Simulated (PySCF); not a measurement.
# Energy of SnTe along an even scaling of the cell

System: SnTe (2 atoms in the cell).
Method: Kohn-Sham DFT of a periodic cell in Gaussian orbitals, LDA, DZVP-MOLOPT-SR/GTH-PBE, no spin polarisation (PySCF 2.14.0).

The 7 runs differ only in the geometry, by an even scaling of the cell at fixed fractional positions. The structure derives from an entry of the Crystallography Open Database.

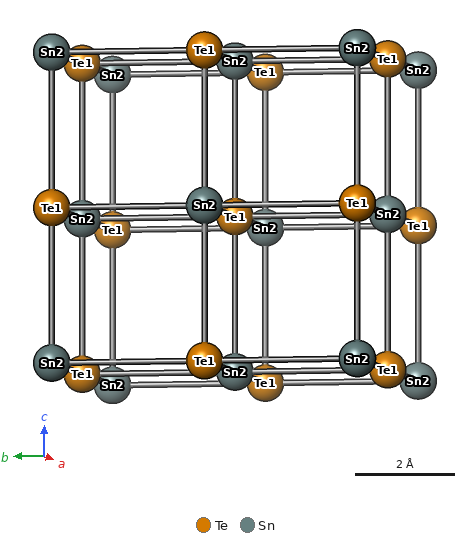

Figure 1. The structure of run 4 (ball-and-stick view of the cell 4 times as large as that of the calculation, set on its symmetry axes, seen at an oblique angle; atoms are numbered from 1 in the order of the input). An atom can appear more than once, as a periodic image.

### The input of run 4
```python
import json
import numpy as np
from pyscf.pbc import gto, scf, dft, df

cell = gto.Cell()
cell.basis = {'Sn': 'DZVP-MOLOPT-SR-GTH-q4', 'Te': 'DZVP-MOLOPT-SR-GTH-q6'}
cell.pseudo = {'Sn': 'GTH-PBE-q4', 'Te': 'GTH-PBE-q6'}
cell.fromfile('SnTe.xyz')
cell.ke_cutoff = 50  # hartree
cell.exp_to_discard = 0.02
cell.precision = 1e-08
cell.space_group_symmetry = True
cell.symmorphic = False
cell.max_memory = 5880  # MB
cell.verbose = 4
cell.build()

res = {}
kpts = cell.make_kpts([5, 5, 5], space_group_symmetry=True, time_reversal_symmetry=True)
cell.space_group_symmetry = False  # the mesh holds the operations; no search on the supercells of the integral code
mf = dft.KRKS(cell, kpts, xc='LDA_X,LDA_C_PW')
mf = mf.multigrid_numint()
mf = mf.smearing(sigma=0.00183747, method='fermi')  # hartree
mf.conv_tol = 1e-07
mf.max_cycle = 60

mf.kernel()
res.update(converged=bool(mf.converged), e_tot=mf.e_tot, nelec=cell.nelectron, nao=cell.nao, mesh=list(map(int, cell.mesh)), a=cell.lattice_vectors().tolist(), coords=cell.atom_coords().tolist(),
           mo_energy=[np.real(x).tolist() for x in mf.mo_energy], mo_occ=[np.real(x).tolist() for x in mf.mo_occ])
res.update(e_free=mf.e_free, e_zero=mf.e_zero)
res.update(kpts=kpts.kpts_scaled_ibz.tolist(), weights=kpts.weights_ibz.tolist())
res['parts'] = {k: float(np.real(v)) for k, v in mf.scf_summary.items() if np.isscalar(v)}
json.dump(res, open('results.json', 'w'))
if not mf.converged:
    raise SystemExit('SCF not converged')

print('levels (eV)')
for i, kp in enumerate(res['kpts'][:40]):
    print('k %7.4f %7.4f %7.4f  ' % tuple(kp), ' '.join('%.3f' % (x * 27.211386) for x in res['mo_energy'][i][:10]))

mf = mf.to_khf()  # unfold to the whole mesh
kpts = mf.kpts
# Mulliken populations
dm, s = np.asarray(mf.make_rdm1()), np.asarray(mf.get_ovlp())
sites = cell.aoslice_by_atom()[:, 2:]
tot = np.einsum('kij,kji->i', dm, s).real / len(kpts)
res['mulliken'] = [cell.atom_charge(i) - tot[a0:a1].sum() for i, (a0, a1) in enumerate(sites)]
print('Mulliken charges', np.round(res['mulliken'], 5))
res['done'] = True
json.dump(res, open('results.json', 'w'))
```

### File SnTe.xyz of run 4
```
2
Lattice="0.0000000000 3.1508500000 3.1508500000 3.1508500000 0.0000000000 3.1508500000 3.1508500000 3.1508500000 0.0000000000" Properties=species:S:1:pos:R:3 pbc="T T T"
Te     3.1508500000      3.1508500000      3.1508500000
Sn     0.0000000000      0.0000000000      0.0000000000
```

Command:
```bash
OMP_NUM_THREADS=4 python -u run.py > log
```

Lattice vectors (Å) and fractional positions of run 4:
```
   0.000000    3.150850    3.150850
   3.150850    0.000000    3.150850
   3.150850    3.150850    0.000000
Te  0.500000  0.500000  0.500000
Sn  0.000000  0.000000  0.000000
```

Run 3 has the same physical settings and fractional positions; its lattice vectors (Å) are:
```
   0.000000    3.129703    3.129703
   3.129703    0.000000    3.129703
   3.129703    3.129703    0.000000
```

### Results, with one run withheld

| run | volume per atom (Å³) | free energy per atom, from the lowest run given (meV) | gap on the mesh (eV) |
| --- | --- | --- | --- |
| 1 | 29.404 | 51.57 | 0.75 |
| 2 | 30.030 | 32.13 | 0.80 |
| 3 | 30.656 | ? | ? |
| 4 | 31.281 | 7.84 | 0.89 |
| 5 | 31.907 | 2.07 | 0.91 |
| 6 | 32.532 | 0.00 | 0.92 |
| 7 | 33.158 | 1.28 | 0.93 |

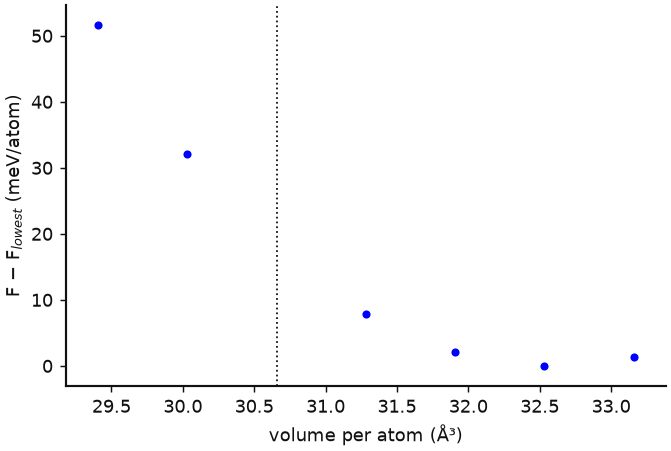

Figure 2. Free energy per atom of the runs given; the dotted line marks run 3.

Estimate the energy of run 3 from the others.

A cubic polynomial in V^(−2/3) (the Birch–Murnaghan form), fitted to the 6 runs given, misses them by at most 0.01 meV per atom. With x = V^(−2/3) − 0.10060 Å⁻², it reads F = 7.1291 + 5505.8 x + 1.0631e+06 x² + 1.09e+06 x³ (meV per atom). At run 3 it gives 17.71 meV per atom, and the run itself gives 17.72. The fit has its minimum at 32.596 Å³ per atom, where V d²F/dV² gives 44.3 GPa: the bulk modulus at this level, since symmetry fixes the shape and the positions. The gap on the mesh goes, without turning, from 0.75 eV in run 1 to 0.93 eV in run 7; run 3 has 0.85 eV. These are gaps of this functional on this mesh, which can miss the band edges; they aren't the measured gap.

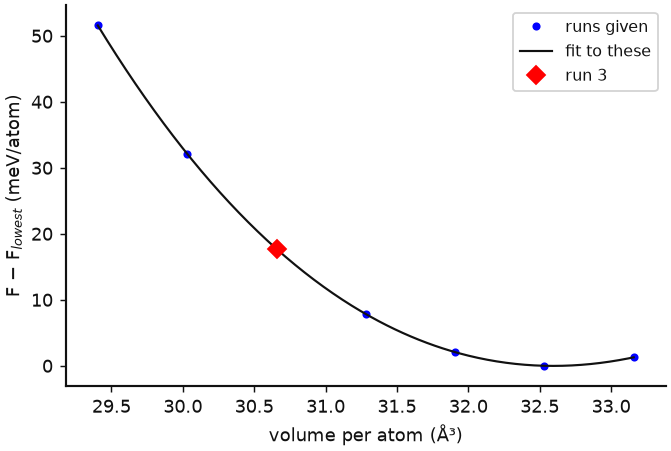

Figure 3. The fit and the withheld run.

### Output, shortened to warnings, some set-up lines, iterations and results (run 3)
```
k-points in IBZ                         weights
[...]
cycle= 1 E= -11.6495801118664  delta_E= -0.0922  |g|= 0.139  |ddm|= 7.91
cycle= 2 E= -11.650303630556  delta_E= -0.000724  |g|= 0.0907  |ddm|= 0.831
cycle= 3 E= -11.6507553229274  delta_E= -0.000452  |g|= 0.0333  |ddm|= 0.422
cycle= 4 E= -11.6508401890094  delta_E= -8.49e-05  |g|= 0.000135  |ddm|= 0.131
cycle= 5 E= -11.6508401886163  delta_E= 3.93e-10  |g|= 1.36e-06  |ddm|= 0.000456
    sigma = 0.00183747  Optimized mu = 0.248564079344  entropy = 0.00118553872687
nelec by numeric integration = 10.000000000000023
    Total E(T) = -11.6508401885772  Free energy = -11.650842366969  E0 = -11.6508412777731
Extra cycle  E= -11.6508401885772  delta_E= 3.91e-11  |g|= 1.63e-06  |ddm|= 1.03e-05
converged SCF energy = -11.6508401885772
levels (eV)
k  0.0000  0.0000  0.0000   -6.283 2.108 4.487 4.487 4.487 10.272 10.272 10.272 11.621 11.621
k  0.6000  0.6000 -0.0000   -4.870 -0.068 1.752 2.890 2.890 8.955 11.706 11.706 12.167 15.661
k  0.6000  0.6000  0.6000   -5.154 -1.452 4.687 4.687 6.308 7.197 7.197 7.321 14.801 15.717
k  0.8000  0.4000  0.4000   -4.605 -0.600 1.065 3.084 3.528 9.934 10.346 11.094 12.892 17.109
k  0.8000  0.6000  0.4000   -4.695 -0.919 2.015 2.104 5.396 7.845 11.103 11.354 12.555 14.824
k  0.8000  0.8000  0.0000   -5.843 0.642 3.755 3.755 5.504 7.863 10.322 10.586 10.586 14.177
k  0.8000  0.8000  0.2000   -5.196 -0.706 3.320 3.552 4.311 9.080 9.503 9.971 11.051 16.746
k  0.8000  0.8000  0.4000   -4.807 -1.464 2.536 4.082 5.005 8.028 8.367 10.591 14.016 15.256
k  0.8000  0.8000  0.6000   -5.448 -0.502 2.934 4.923 6.348 7.252 7.315 10.760 12.951 13.211
k  0.8000  0.8000  0.8000   -5.951 0.516 4.520 4.520 5.457 8.713 8.713 8.918 12.452 12.694
Mulliken charges [-0.1805  0.1805]
```

Run times: 7 timed runs behind this (inputs of 2 atoms) needed 20 to 28 s of wall time each (median 23 s), on 4 threads of Arm Neoverse V1. The hosts were shared with other jobs.
